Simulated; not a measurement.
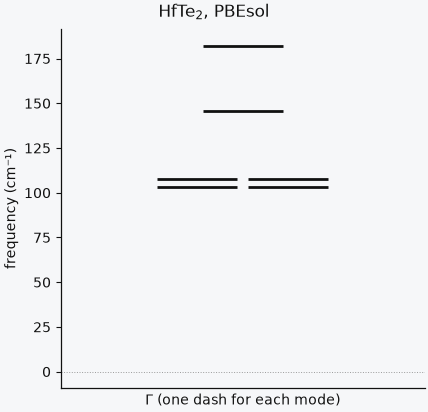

The picture above shows the zone-centre optical phonon frequencies (the three acoustic modes are left out) for HfTe₂, space group P-3m1 (No. 164).

The given structure:
```
CELL_PARAMETERS angstrom
3.87187 0.00000 0.00000
-1.93593 3.35314 0.00000
0.00000 0.00000 6.63039
ATOMIC_POSITIONS crystal
Hf 0.00000 0.00000 0.00000
Te 0.33333 0.66667 0.26938
Te 0.66667 0.33333 0.73062
```

Computed with an electronic-structure code: harmonic phonon frequencies at the zone centre with atoms at rest in the given cell, without the long-range term of polar modes, the three translations left out, imaginary frequencies are negative; plane waves with PAW datasets, Γ-centred k mesh. Level: PBEsol, no spin polarisation.

wave cutoff 420 eV; k mesh 12×12×6; occupations Fermi–Dirac; smearing width 0.15 eV; pressure 0 GPa; phonon method linear response.

### Is the structure dynamically stable by these modes?

No frequency is imaginary, so the structure is stable to these displacements (zone-boundary modes weren't tested here).

### Where does the highest mode lie?

The highest mode lies at 182.2 cm⁻¹.

Note: metal sensitive to the k mesh.

The computed values:

| frequency (cm⁻¹) |
| --- |
| 103.0 |
| 103.0 |
| 107.7 |
| 107.7 |
| 145.9 |
| 182.2 |

The PBEsol phonon run behind this took 5.5 min on one thread of Arm Neoverse V2, with a peak memory of 2.4 GiB. The command was `dft run input.yaml --threads 1 --pin off --max-ram 4096MiB --backend cpu --events-out ev --progress --plain --runs-dir out`. The host was shared, and the program was a development build.
